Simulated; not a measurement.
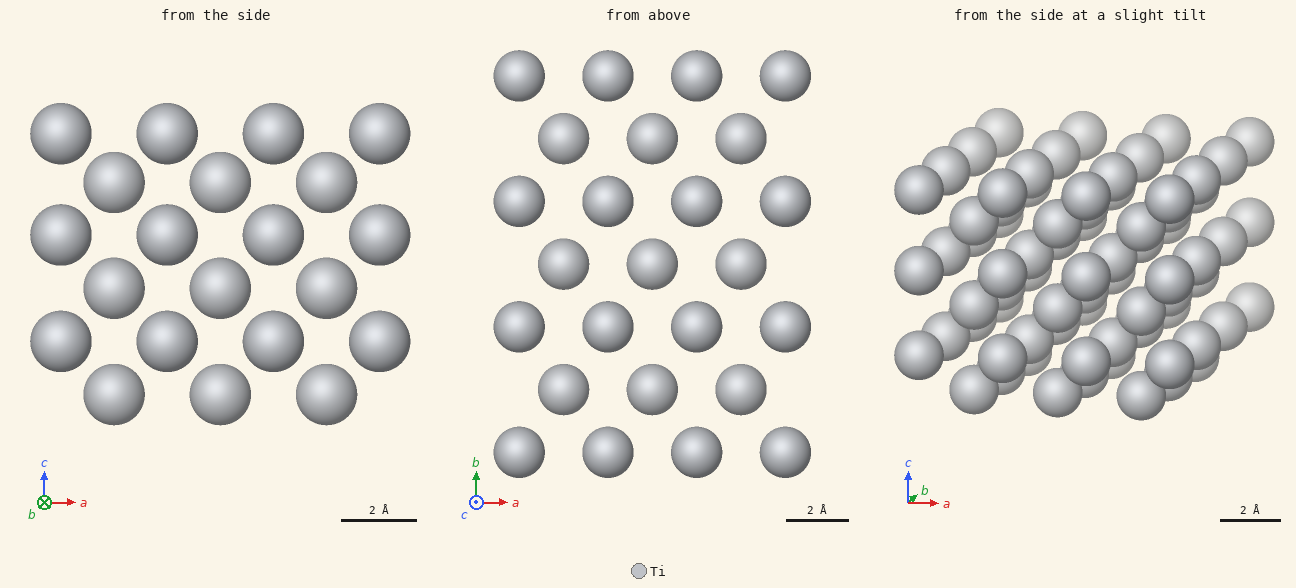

A spheres-only picture of a periodic slab, seen from the side, from above and from the side at a slight tilt. The surface normal points up in side views; the vacuum is left out. 3×3 cells are drawn in the plane, with atoms at the edges repeated.

The cell holds 6 Ti. The slab was cut from bulk Ti (Fm-3m).

What is its extent along the surface normal?

Answer. About 7 Å from the lowest to the highest atom.

Give the sequence of planes from the top.

Answer. Six planes: Ti / Ti / Ti / Ti / Ti / Ti.

Along which plane was the crystal cut?

Answer. (1 1 0).

Level of theory: DFT PBEsol, scalar-relativistic, plane waves, PAW. Settings were a basis cut at 420 eV, 10×7×1 k-mesh, Gaussian smearing of 0.1 eV, no spin polarisation.

Give the work function of each face.

Answer. 3.34 eV at the top and 3.30 eV at the bottom.

The model was built from a structure based on an entry of the Crystallography Open Database, from which, or from its relaxed cell, a slab was cut. The atoms were relaxed in a fixed cell with DFT PBEsol, scalar-relativistic, plane waves, PAW, but for three held in place.

Some atoms or directions were held in place while the rest relaxed, and force components of up to 0.7 eV/Å remain.

A run of the PBEsol relaxation behind this (6 atoms in its input) needed 81 s of wall time on 2 threads of Intel Xeon Platinum 8259CL (Skylake/Cascade Lake), with a peak memory of 0.66 GiB. Launch command: `dft run input.yaml --threads 2 --pin off --max-ram 5120MiB --backend cpu --events-out ev --progress --plain --runs-dir out`. The host was shared, so the time is rough. The program was a development build.
